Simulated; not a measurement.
# Calculations on NiHg

### Relaxation

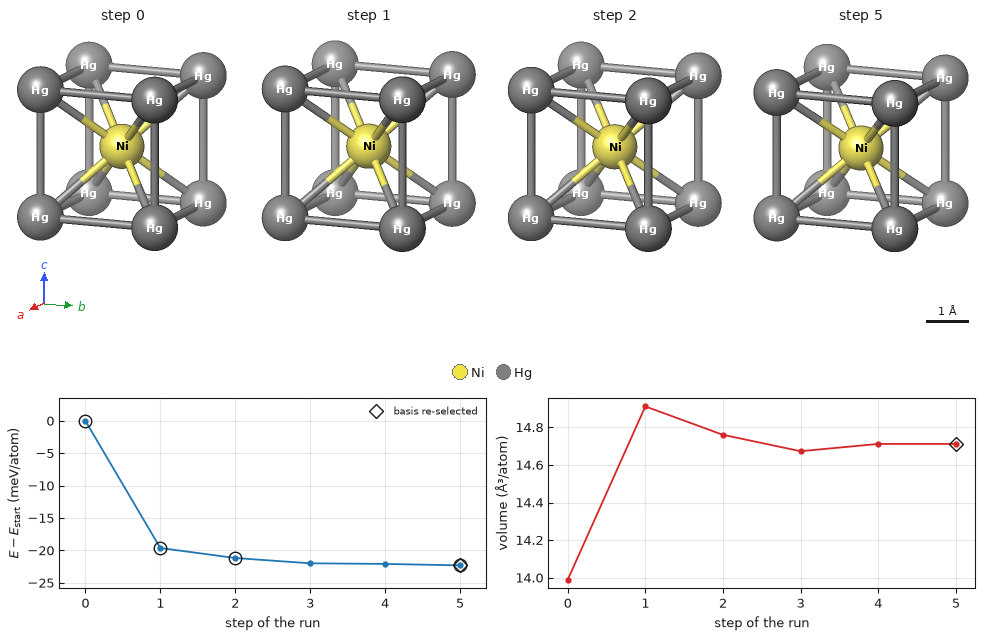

Frames of a relaxation of a crystal of NiHg (set up in P4/mmm) (coarse preliminary run), marked on the history of the run. A ball-and-stick model of the cell of the calculation, seen slightly off an axis.

The calculation used DFT PBEsol, scalar-relativistic, plane waves, PAW.

Input
```yaml
crystal:
  lattice:
    - [2.985, 0.0, 0.0]
    - [0.0, 2.985, 0.0]
    - [0.0, 0.0, 3.14]
  atoms:
    - { symbol: Ni, position: [0.5, 0.5, 0.5] }
    - { symbol: Hg, position: [0.0, 0.0, 0.0] }
basis:
  ecutwfc: 420
kpoints:
  mp_grid: { grid: [6, 6, 6] }
hamiltonian:
  xc: pbesol
scf:
  occupations: { method: gaussian, width: 0.1 }
output:
  forces: true
  stress: true
  eigenvalues: true
relax:
  adjacent_minimum: "off"
  f_tol: 0.05
  max_steps: 80
  cell: { stress_tol: 0.5 }
```

Command:
```bash
dft run input.yaml --threads 1 --pin off --max-ram 1331MiB --backend cpu --events-out ev --progress --plain --runs-dir out
```

> Describe the path.

Over 4 accepted moves (5 points after the start) the energy falls by 22.3 meV per atom. All forces vanish by symmetry, so only the cell relaxes. Pressure: 8.99 GPa at the start and 0.18 GPa at the end. The SCF was repeated once at an unchanged geometry on a basis and grid sized afresh for the cell, which shifted the energy by 0.2 meV per atom at most. The atoms keep their places relative to the cell (all moves are under 0.005 Å). The volume changes by +5.2 %, with a = b 2.985 → 3.086 Å (+3.4 %), c 3.140 → 3.089 Å (−1.6 %). Some distances before and after: Hg2–Hg2 2.985 → 3.086 Å, Ni1–Ni1 2.985 → 3.086 Å, Hg2–Hg2 (another image) 3.140 → 3.089 Å, Ni1–Hg2 2.631 → 2.674 Å. The space group (tolerance 0.01 Å) goes from P4/mmm (No. 123) to Pm-3m (No. 221). The run took of the order of 9 core-seconds on a shared host. Energy changes below include the shifts from bases selected anew. From step 0 to 1: volume +6.6 %, energy −19.6 meV per atom. From step 1 to 2: volume −1.0 %, energy −1.5 meV per atom. From step 2 to 5: volume −0.3 %, energy −1.1 meV per atom.

### A change

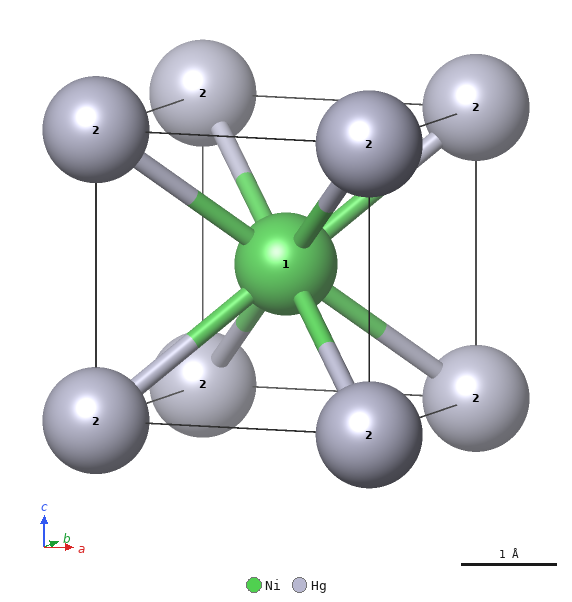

Reference structure: a crystal of NiHg. A ball-and-stick model of the cell of the calculation, seen slightly off an axis.

The calculation used DFT PBEsol, scalar-relativistic, plane waves, PAW. Settings: plane-wave cutoff 420 eV; k-point mesh 14 × 14 × 14; occupations gaussian; smearing width 0.1 eV; no spin polarisation.

Now this is done to it. The crystal is put under a hydrostatic pressure of 25 GPa. Cell and atoms are relaxed at that pressure.

Input file:
```yaml
crystal:
  lattice:
    - [2.9609870056, 0.0, 0.0]
    - [0.0, 2.9609870056, 0.0]
    - [0.0, 0.0, 2.9620972665]
  atoms:
    - { symbol: Ni, position: [0.5, 0.5, 0.5] }
    - { symbol: Hg, position: [0.0, 0.0, 0.0] }
basis:
  ecutwfc: 420
kpoints:
  mp_grid: { grid: [14, 14, 14] }
hamiltonian:
  xc: pbesol
scf:
  occupations: { method: gaussian, width: 0.1 }
output:
  forces: true
  stress: true
  eigenvalues: true
relax:
  adjacent_minimum: "off"
  f_tol: 0.008
  max_steps: 50
  cell: { stress_tol: 0.08, p_target: 25.0 }
```

Run as
```bash
dft run input.yaml --threads 1 --pin off --max-ram 1331MiB --backend cpu --events-out ev --progress --plain --runs-dir out
```

What does the calculation give for the changed structure?

Energy change: +114 meV per atom. The pressure goes from 0.0 to 25.0 GPa. Cell: a = b 3.088 → 2.967 Å (−3.9 %), c 3.090 → 2.968 Å (−4.0 %). Volume −11.3 %. No atom moves by more than 0.005 Å relative to the cell. Among the bonded contacts that change: Hg–Ni 2.675 → 2.570 Å. The space group stays Pm-3m (No. 221).

Drawn alike, the variant:

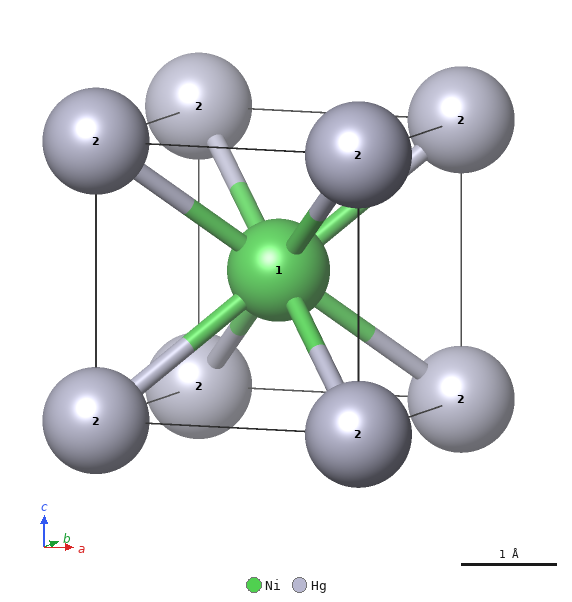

### Series

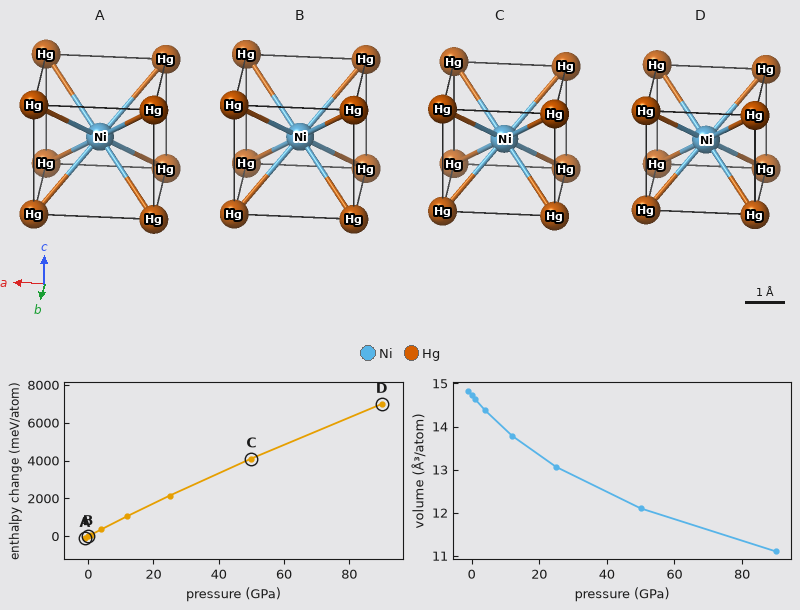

Members of a series of calculations on crystalline NiHg (set up in P4/mmm), marked on the first curve. The picture is a ball-and-stick view of the cell of the calculation, seen from a free direction.

All numbers below come from an electronic-structure code, DFT PBEsol, scalar-relativistic, plane waves, PAW. Settings: plane-wave cutoff 420 eV; k-point mesh 14 × 14 × 14; occupations gaussian; smearing width 0.1 eV; no spin polarisation.

**Describe the series.**

The structure is relaxed at several pressures. A (pressure −1.0 GPa): enthalpy change −92.3 meV/atom, volume 14.84 Å³ per atom. B (pressure 0.0 GPa): enthalpy change 0.0 meV/atom, volume 14.74 Å³ per atom. C (pressure 50.0 GPa): enthalpy change 4111 meV/atom, volume 12.10 Å³ per atom. D (pressure 90.0 GPa): enthalpy change 6999 meV/atom, volume 11.10 Å³ per atom. The rest compares A with D. The volume changes by −25.2 %, with a = b 3.095 → 2.811 Å (−9.2 %), c 3.097 → 2.811 Å (−9.2 %). Near-neighbour distances before and after: Hg–Ni 2.681 → 2.434 Å.
